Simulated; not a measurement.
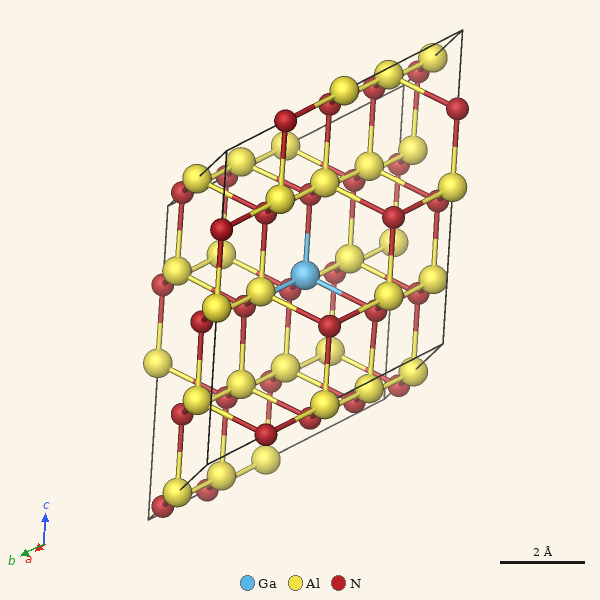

Ball-and-stick drawing of the structure, looking from a general direction. The lines enclose the supercell; boundary atoms appear with their images. The host is AlN, in a cell of 32 sites, and the cell carries a charge of -1.

What defect is present?

Gallium on an aluminium site (a substitutional impurity). It is bonded to four N in a tetrahedral arrangement at about 2.0 Å.

Theory: DFT PBE, scalar-relativistic, plane waves, PAW. Numerical settings: plane-wave cutoff 420 eV, the zone sampled with 2×2×2 points, Gaussian smearing of 0.01 eV, collinear spins.

Is a magnetic moment found?

Yes, a net moment of 0.5 μB per cell in this solution, though bands are partly filled on the k-mesh, so it needn't be a moment of the defect.

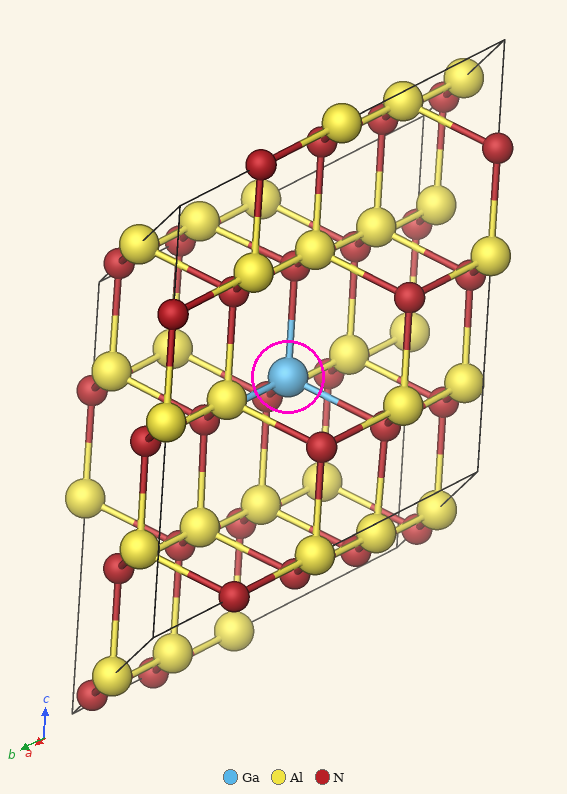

The same cell with a ring at the defect's site.

The atoms were relaxed in the host's cell with DFT PBE, scalar-relativistic, plane waves, PAW.

Cost: the PBE relaxation behind this (32 atoms in its input) took 22 s on 4 threads of AMD EPYC 9R45 (Zen 5), with a peak memory of 1.1 GiB. The machine was shared, so the time is rough. The program was a development build.
